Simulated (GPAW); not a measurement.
# MgS (Niningerite) (Fm-3m) in GPAW: further runs, part 2 of 2

GPAW 26.7.0. The steps go on from the part before.

## (5) Equation of state, BLYP+D3(BJ)

File run.py:

```python
from ase.calculators.mixing import SumCalculator
from ase.eos import EquationOfState
from ase.io import Trajectory, read
from ase.units import GPa
from dftd3.ase import DFTD3
from gpaw import GPAW, PW, setup_paths

setup_paths.insert(0, '.')

atoms = read('POSCAR')

traj = Trajectory('eos.traj', 'w')
volumes, energies = [], []
for x in [0.94, 0.96, 0.98, 1.0, 1.02, 1.04, 1.06]:
    a = atoms.copy()
    a.set_cell(atoms.cell * x**(1 / 3), scale_atoms=True)
    calc = GPAW(mode=PW(800),
                xc='BLYP',
                kpts={'size': (7, 7, 7), 'gamma': True},
                occupations={'name': 'fermi-dirac', 'width': 0.05},
                nbands=16,
                convergence={'density': 1e-05, 'energy': 1e-05},
                eigensolver='davidson',
                maxiter=150,
                txt=f'eos-{x:.2f}.txt')
    a.calc = SumCalculator([calc, DFTD3(method='blyp', damping='d3bj')])
    energies.append(a.get_potential_energy())
    volumes.append(a.get_volume())
    p = -a.get_stress()[:3].mean() / GPa
    calc.write(f'eos-{x:.2f}.gpw')
    traj.write(a)
    print(f'{x:.2f} {volumes[-1]:10.4f} A^3 {energies[-1]:14.6f} eV {p:9.3f} GPa', flush=True)

v0, e0, B = EquationOfState(volumes, energies, eos='birchmurnaghan').fit()
print(f'V0 = {v0:.4f} A^3, E0 = {e0:.6f} eV, B0 = {B / GPa:.2f} GPa')
```

File POSCAR:

```
MgS
1.0
    0.0000000000      2.6016500000      2.6016500000
    2.6016500000      0.0000000000      2.6016500000
    2.6016500000      2.6016500000      0.0000000000
S Mg
1 1
Direct
    0.5000000000      0.5000000000      0.5000000000
    0.0000000000      0.0000000000      0.0000000000
```

Potentials or basis: PAW data sets generated in the run's folder for this functional, pw.

The run is started by

```
$ gpaw-setup -f BLYP Mg S
$ OMP_NUM_THREADS=1 python run.py
```

The program printed:

```text
__  _  _
 | _ |_)|_||  |
 |__||  | ||/\| - 26.7.0

Input parameters:
  mode=PW(ecut=800.0),
  convergence={'density': 1e-05, 'energy': 1e-05},
  eigensolver=Davidson(niter=2),
  kpts=MonkhorstPack(size=(7, 7, 7), gamma=True),
  maxiter=150,
  nbands=16,
  occupations=Occupations(name='fermi-dirac', width=0.05),
  xc=XC(name='BLYP')

Diagonalizing LCAO Hamiltonian
Converting LCAO to pw mode

               S

       Mg

Atoms  # Å, Bohr magnetons
|   | symbol |        x |        y |        z |    initial magnetic moments |
|---|--------|----------|----------|----------|-----------------------------|
| 0 |      S | 2.548540 | 2.548540 | 2.548540 | ( 0.0000,  0.0000,  0.0000) |
| 1 |     Mg | 0.000000 | 0.000000 | 0.000000 | ( 0.0000,  0.0000,  0.0000) |

Unit cell  # Å
| periodic |        x |        y |        z |  lengths |    angles |
|----------|----------|----------|----------|----------|-----------|
|      yes | 0.000000 | 2.548540 | 2.548540 | 3.604180 | 60.000000 |
|      yes | 2.548540 | 0.000000 | 2.548540 | 3.604180 | 60.000000 |
[... 196 lines left out ...]
|iter:   9| |   -7.472023c| -8.32c| -5.11c|

Converged in 9 steps
Energy contributions relative to reference atoms: (reference = -16316.066317)

Energy contributions:
  Kinetic:          13.535654
  Coulomb:         -10.789634
  Zero:             -0.002948
  External:          0.000000
  Xc:              -10.215094
  Entropy:          -0.000000
  Spinorbit:         0.000000
  ----------------------------
  Free energy:      -7.472023
  Extrapolated:     -7.472023

dipole moment: (-7.350937, -7.350937, -7.350937)  # |e|*Ang

Fermi level: 7.063
Eigenvalues  # (at kpt = [0.000, 0.000, 0.000])
| band index |      eig [eV] | occ [0-2] |
|------------|---------------|-----------|
|          0 |       -69.321 |     2.000 |
|          1 |       -36.287 |     2.000 |
|          2 |       -36.287 |     2.000 |
|          3 |       -36.287 |     2.000 |
|          4 |        -7.331 |     2.000 |
|          5 |         5.639 |     2.000 |
[... 8 lines left out ...]
|         14 |        19.573 |     0.000 |
|         15 |        19.578 |     0.000 |

Gap: 3.200 eV
Transition (v -> c):
  (s=0, k=0, n=7, [0.00, 0.00, 0.00]) -> (s=0, k=16, n=8, [0.43, 0.43, 0.00])
Direct/indirect transitions are different
Direct gap: 4.395 eV
Transition at: (s=0, k=0, n=7, [0.00, 0.00, 0.00])

Stress tensor  # eV/Ang^3
|         x |         y |         z |
|-----------|-----------|-----------|
| -0.058636 |  0.000000 |  0.000000 |
|  0.000000 | -0.058636 | -0.000000 |
|  0.000000 | -0.000000 | -0.058636 |

# Writing to eos-0.94.gpw (mode='')
```

stdout:

```text
0.94    33.1058 A^3      -9.141010 eV     1.200 GPa
0.96    33.8102 A^3      -9.142442 eV    -0.596 GPa
0.98    34.5146 A^3      -9.136366 eV    -2.211 GPa
1.00    35.2190 A^3      -9.123605 eV    -3.663 GPa
1.02    35.9233 A^3      -9.104751 eV    -4.969 GPa
1.04    36.6277 A^3      -9.080411 eV    -6.144 GPa
1.06    37.3321 A^3      -9.051195 eV    -7.200 GPa
V0 = 33.5836 A^3, E0 = -9.142831 eV, B0 = 83.82 GPa
```

eos-0.98.txt:

```text
SCF iterations
|iter     | |      energy | eigst |  dens |
|---------|-|-------------|-------|-------|
|iter:   1| |   -7.950788 | -0.03 |       |
|iter:   2| |   -7.868600 | -1.10 | -1.08 |
|iter:   3| |   -7.527442 | -1.49 | -1.12 |
|iter:   4| |   -7.534523 | -3.05 | -1.70 |
|iter:   5| |   -7.536585 | -3.62 | -2.09 |
[... 45 lines left out ...]
  (s=0, k=0, n=7, [0.00, 0.00, 0.00]) -> (s=0, k=16, n=8, [0.43, 0.43, 0.00])
Direct/indirect transitions are different
Direct gap: 4.040 eV
Transition at: (s=0, k=0, n=7, [0.00, 0.00, 0.00])

Stress tensor  # eV/Ang^3
|         x |         y |         z |
|-----------|-----------|-----------|
| -0.033380 | -0.000000 | -0.000000 |
| -0.000000 | -0.033380 |  0.000000 |
| -0.000000 |  0.000000 | -0.033380 |

# Writing to eos-0.98.gpw (mode='')
```

Results:

- Equilibrium volume: 16.79 Å³/atom
- Bulk modulus: 84 GPa
- Pressure derivative of the bulk modulus: 4.0

Energy against volume, from the lowest point:
```
volume (Å³/atom)  energy (meV/atom)
          16.553               0.72
          16.905               0.00
          17.257               3.04
          17.609               9.42
          17.962              18.85
          18.314              31.02
          18.666              45.62
```

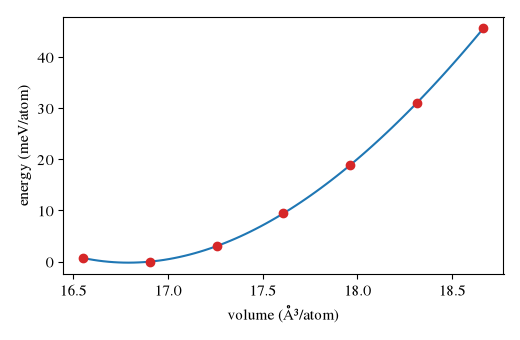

Energy against volume with the fitted curve.

Zero-point motion and thermal expansion aren't in these numbers.

## (6) Equation of state, LDA

Edit run.py of step 5 so:

```diff
@@ -1,2 +1 @@
-from ase.calculators.mixing import SumCalculator
 from ase.eos import EquationOfState
@@ -4,3 +3,2 @@
 from ase.units import GPa
-from dftd3.ase import DFTD3
 from gpaw import GPAW, PW, setup_paths
@@ -9,3 +7,3 @@
 
-atoms = read('POSCAR')
+atoms = read('MgS.xyz')
 
@@ -17,3 +15,3 @@
     calc = GPAW(mode=PW(800),
-                xc='BLYP',
+                xc='LDA',
                 kpts={'size': (7, 7, 7), 'gamma': True},
@@ -22,7 +20,6 @@
                 convergence={'density': 1e-05, 'energy': 1e-05},
-                eigensolver='davidson',
                 maxiter=150,
                 txt=f'eos-{x:.2f}.txt')
-    a.calc = SumCalculator([calc, DFTD3(method='blyp', damping='d3bj')])
-    energies.append(a.get_potential_energy())
+    a.calc = calc
+    energies.append(a.get_potential_energy(force_consistent=True))
     volumes.append(a.get_volume())
```

File MgS.xyz:

```xyz
2
Lattice="0.0000000000 2.6016500000 2.6016500000 2.6016500000 0.0000000000 2.6016500000 2.6016500000 2.6016500000 0.0000000000" Properties=species:S:1:pos:R:3 pbc="T T T"
S      2.6016500000      2.6016500000      2.6016500000
Mg     0.0000000000      0.0000000000      0.0000000000
```

Potentials or basis: PAW data sets generated in the run's folder for this functional, pw.

The run is started by

```
$ gpaw-setup -f LDA Mg S
$ OMP_NUM_THREADS=1 python run.py
```

The program printed:

```text
__  _  _
 | _ |_)|_||  |
 |__||  | ||/\| - 26.7.0

Input parameters:
  mode=PW(ecut=800.0),
  convergence={'density': 1e-05, 'energy': 1e-05},
  kpts=MonkhorstPack(size=(7, 7, 7), gamma=True),
  maxiter=150,
  nbands=16,
  occupations=Occupations(name='fermi-dirac', width=0.05),
  xc=XC(name='LDA')

Diagonalizing LCAO Hamiltonian
Converting LCAO to pw mode

               S

       Mg

Atoms  # Å, Bohr magnetons
|   | symbol |        x |        y |        z |    initial magnetic moments |
|---|--------|----------|----------|----------|-----------------------------|
| 0 |      S | 2.566488 | 2.566488 | 2.566488 | ( 0.0000,  0.0000,  0.0000) |
| 1 |     Mg | 0.000000 | 0.000000 | 0.000000 | ( 0.0000,  0.0000,  0.0000) |

Unit cell  # Å
| periodic |        x |        y |        z |  lengths |    angles |
|----------|----------|----------|----------|----------|-----------|
|      yes | 0.000000 | 2.566488 | 2.566488 | 3.629563 | 60.000000 |
|      yes | 2.566488 | 0.000000 | 2.566488 | 3.629563 | 60.000000 |
|      yes | 2.566488 | 2.566488 | 0.000000 | 3.629563 | 60.000000 |

Number of symmetries: 48
Symmetry operations  # r_c * U_cc + t_c -> r_c
|    | kind |            matrix            |
|----|------|------------------------------|
|  0 |  σ   |  1, 0, 0,  1, 0,-1,  1,-1, 0 |
|  1 |  C2  |  1, 0, 0,  1,-1, 0,  1, 0,-1 |
|  2 |  E   |  1, 0, 0,  0, 1, 0,  0, 0, 1 |
|  3 |  σ   |  1, 0, 0,  0, 0, 1,  0, 1, 0 |
|  4 |  C4  |  1, 0,-1,  1, 0, 0,  1,-1, 0 |
|  5 |  S6  |  1, 0,-1,  1,-1, 0,  1, 0, 0 |
|  6 |  σ   |  1, 0,-1,  0, 1,-1,  0, 0,-1 |
|  7 |  C3  |  1, 0,-1,  0, 0,-1,  0, 1,-1 |
|  8 |  S6  |  1,-1, 0,  1, 0, 0,  1, 0,-1 |
|  9 |  C4  |  1,-1, 0,  1, 0,-1,  1, 0, 0 |
| 10 |  C3  |  1,-1, 0,  0,-1, 1,  0,-1, 0 |
| 11 |  σ   |  1,-1, 0,  0,-1, 0,  0,-1, 1 |
| 12 |  σ   |  0, 1, 0,  1, 0, 0,  0, 0, 1 |
| 13 |  C4  |  0, 1, 0,  0, 1,-1, -1, 1, 0 |
| 14 |  C3  |  0, 1, 0,  0, 0, 1,  1, 0, 0 |
| 15 |  S6  |  0, 1, 0, -1, 1, 0,  0, 1,-1 |
| 16 |  C2  |  0, 1,-1,  1, 0,-1,  0, 0,-1 |
| 17 |  σ   |  0, 1,-1,  0, 1, 0, -1, 1, 0 |
| 18 |  S4  |  0, 1,-1,  0, 0,-1,  1, 0,-1 |
| 19 |  C4  |  0, 1,-1, -1, 1, 0,  0, 1, 0 |
| 20 |  C3  |  0, 0, 1,  1, 0, 0,  0, 1, 0 |
| 21 |  σ   |  0, 0, 1,  0, 1, 0,  1, 0, 0 |
| 22 |  S6  |  0, 0, 1,  0,-1, 1, -1, 0, 1 |
| 23 |  C4  |  0, 0, 1, -1, 0, 1,  0,-1, 1 |
| 24 |  S4  |  0, 0,-1,  1, 0,-1,  0, 1,-1 |
| 25 |  C3  |  0, 0,-1,  0, 1,-1,  1, 0,-1 |
| 26 |  C2  |  0, 0,-1,  0,-1, 0, -1, 0, 0 |
| 27 |  S6  |  0, 0,-1, -1, 0, 0,  0,-1, 0 |
| 28 |  S4  |  0,-1, 1,  1,-1, 0,  0,-1, 0 |
[... 90 lines left out ...]

  Mg:
    name:    Magnesium
    Z:       12.0
    valence: 10
    core:    2
    charge:  0.0  # [|e|]
    compensation charges:
      type: gauss
      rc: 0.33  # [Å]
      lmax: 2
    cutoffs:
      filter: 1.86  # [Å]
      core: 0.54  # [Å]
    projectors
    | kind |    occ | energy [eV] | rcut [Å] |
    |------|--------|-------------|----------|
    |   2s |  2.000 |     -79.291 |    1.090 |
    |   3s |  2.000 |      -4.782 |    1.090 |
    |   2p |  6.000 |     -46.725 |    1.085 |
    |   3p |  0.000 |      -1.374 |    1.085 |
    |    d |        |       0.000 |    1.037 |

    Using partial waves for Mg as LCAO basis

Reference energy: -16251.813960  # eV

eigensolver:
  PPCG
  Converge bands: occupied
  niter=2

density mixing:
  MSR1-Mixer
  Pratt-step length: 0.05
  Maximum mixing coefficient: 0.75
  Old densities: 10
  SVD Regularization: 0.005
  Good broyden scale: 1.0
  Trust region scale: 1.0
  Backstep threshold: 4.0
  History deletion threshold: 6.0
  Fourier metric: weight=20.0, sigma=0.015

occupation numbers:
  Fermi-Dirac:
    width: 0.0500  # eV

poisson solver:
  ecut: 6400.0  # eV

xc functional:
  name: None

convergence criteria:
- Maximum integral of absolute [dens]ity change: 1e-05 electrons / valence electron
- Maximum [total energy] change in last 3 cyles: 1e-05 eV / valence electron
- Maximum integral of absolute [eigenst]ate change: 4e-08 eV^2 / valence electron
maximum number of iterations: 150

SCF iterations
|iter     | |      energy | eigst |  dens |
|---------|-|-------------|-------|-------|
|iter:   1| |   -9.968747 | +0.01 |       |
|iter:   2| |   -9.902737 | -2.41 | -1.16 |
|iter:   3| |   -9.627745 | -1.93 | -1.19 |
|iter:   4| |   -9.627565 | -3.60 | -1.81 |
|iter:   5| |   -9.627741 | -4.60 | -2.23 |
|iter:   6| |   -9.627746 | -6.32 | -3.51 |
|iter:   7| |   -9.627747c| -7.45c| -3.99 |
|iter:   8| |   -9.627747c| -8.62c| -4.89 |
|iter:   9| |   -9.627747c| -9.51c| -5.81c|

Converged in 9 steps
Energy contributions relative to reference atoms: (reference = -16251.813960)

Energy contributions:
  Kinetic:           8.313647
  Coulomb:          -6.683747
  Zero:              0.004715
  External:          0.000000
  Xc:              -11.262362
  Entropy:          -0.000000
  Spinorbit:         0.000000
  ----------------------------
  Free energy:      -9.627747
  Extrapolated:     -9.627747

dipole moment: (-7.425144, -7.425144, -7.425144)  # |e|*Ang

Fermi level: 6.189
Eigenvalues  # (at kpt = [0.000, 0.000, 0.000])
| band index |      eig [eV] | occ [0-2] |
|------------|---------------|-----------|
|          0 |       -69.209 |     2.000 |
|          1 |       -36.656 |     2.000 |
|          2 |       -36.656 |     2.000 |
|          3 |       -36.656 |     2.000 |
|          4 |        -8.050 |     2.000 |
|          5 |         4.842 |     2.000 |
[... 8 lines left out ...]
|         14 |        17.304 |     0.000 |
|         15 |        18.153 |     0.000 |

Gap: 2.867 eV
Transition (v -> c):
  (s=0, k=0, n=7, [0.00, 0.00, 0.00]) -> (s=0, k=16, n=8, [0.43, 0.43, 0.00])
Direct/indirect transitions are different
Direct gap: 3.808 eV
Transition at: (s=0, k=0, n=7, [0.00, 0.00, 0.00])

Stress tensor  # eV/Ang^3
|        x |        y |        z |
|----------|----------|----------|
| 0.000879 | 0.000000 | 0.000000 |
| 0.000000 | 0.000879 | 0.000000 |
| 0.000000 | 0.000000 | 0.000879 |

# Writing to eos-0.96.gpw (mode='')
```

stdout:

```text
0.94    33.1058 A^3      -9.624265 eV     1.680 GPa
0.96    33.8102 A^3      -9.627747 eV    -0.141 GPa
0.98    34.5146 A^3      -9.623620 eV    -1.778 GPa
1.00    35.2190 A^3      -9.612670 eV    -3.250 GPa
1.02    35.9233 A^3      -9.595578 eV    -4.574 GPa
1.04    36.6277 A^3      -9.572943 eV    -5.765 GPa
1.06    37.3321 A^3      -9.545354 eV    -6.836 GPa
V0 = 33.7680 A^3, E0 = -9.627759 eV, B0 = 83.33 GPa
```

eos-0.94.txt:

```text
SCF iterations
|iter     | |      energy | eigst |  dens |
|---------|-|-------------|-------|-------|
|iter:   1| |   -9.959512 | -0.01 |       |
|iter:   2| |   -9.894967 | -2.42 | -1.16 |
|iter:   3| |   -9.624104 | -1.91 | -1.20 |
|iter:   4| |   -9.624064 | -3.64 | -1.82 |
|iter:   5| |   -9.624259 | -4.60 | -2.23 |
[... 45 lines left out ...]
  (s=0, k=0, n=7, [0.00, 0.00, 0.00]) -> (s=0, k=16, n=8, [0.43, 0.43, 0.00])
Direct/indirect transitions are different
Direct gap: 3.983 eV
Transition at: (s=0, k=0, n=7, [0.00, 0.00, 0.00])

Stress tensor  # eV/Ang^3
|         x |         y |         z |
|-----------|-----------|-----------|
| -0.010485 |  0.000000 |  0.000000 |
|  0.000000 | -0.010485 |  0.000000 |
|  0.000000 |  0.000000 | -0.010485 |

# Writing to eos-0.94.gpw (mode='')
```

What came out:

```yaml
Equilibrium_volume: 16.88 Å³/atom
Bulk_modulus: 83 GPa
Pressure_derivative_of_the_bulk_modulus: 4.1
```

Energy against volume, from the lowest point:
```csv
volume (Å³/atom),energy (meV/atom)
16.553,1.74
16.905,0.00
17.257,2.06
17.609,7.54
17.962,16.08
18.314,27.40
18.666,41.20
```

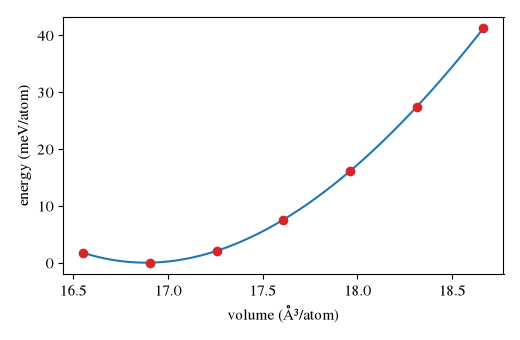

E(V) and its fit.

LDA usually gives volumes a few per cent too small. Zero-point motion and thermal expansion aren't in these numbers.

## (7) Summary

```tsv
task	level	potentials or basis	band path	band points	eigensolver	V0 (Å³/atom)	B0 (GPa)
equation of state	PBEsol+D4	PAW data sets generated in the run's folder for this functional, pw	-	-	-	17.09	81
equation of state	PBE+D4	GPAW PAW data sets (gpaw-data 1.2.1), pw	-	-	-	17.27	80
band structure	PW91	PAW data sets generated in the run's folder for this functional, pw	GXWKGLUWLK,UX	80	-	-	-
equation of state	BLYP+D3(BJ)	PAW data sets generated in the run's folder for this functional, pw	-	-	davidson	16.79	84
equation of state	LDA	PAW data sets generated in the run's folder for this functional, pw	-	-	-	16.88	83
```

Alike in all rows: no spin polarisation; cell as given; k mesh 7 × 7 × 7; cutoff (eV) 800; smearing fermi-dirac 0.05 eV.

Caveats: the mesh misses the band edges, which the band path finds closer together (some runs).

Absolute energies hang on the potentials; compare differences alone.
